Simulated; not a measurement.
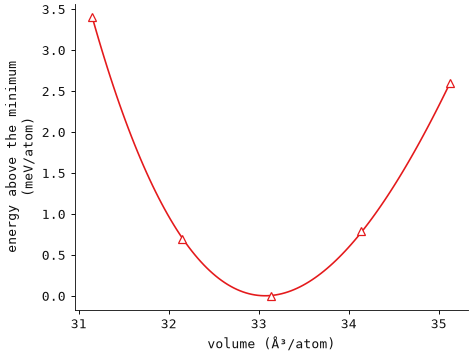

Plotted: energy above the minimum against volume.

Computed with an electronic-structure code: third-order Birch-Murnaghan fit to density functional energies at scaled volumes of the given relaxed cell, shape and atoms relaxed at each volume (as far as symmetry leaves them free); energies count from the fitted minimum; plane waves with PAW datasets, Γ-centred k mesh. Level: r2SCAN, no spin polarisation.

For which of these solids was it computed?
A. SnTe, Fm-3m (No. 225)
B. Br, Cmce (No. 64)
C. Ir, Fm-3m (No. 225)

Answer. B, Br: energy above the minimum from 0.0 meV/atom to 3.4 meV/atom, V0 33.07 Å³/atom, B0 8.01 GPa. The others give: Ir, energy above the minimum from 0.0 meV/atom to 67.9 meV/atom, V0 14.2 Å³/atom, B0 378 GPa; SnTe, energy above the minimum from 0.0 meV/atom to 17.7 meV/atom, V0 32.33 Å³/atom, B0 43.9 GPa.

For Br, limits of the calculation: pressure derivative unusual.

For SnTe, limits of the calculation: a crossing between the sampled k points may be missed.

Timing: 15 of the runs behind this took 3.8 s to 2.4 min of wall time each (median 11 s), on one thread of various Arm Neoverse and Intel Xeon processors. The hosts were shared, and the program was a development build.
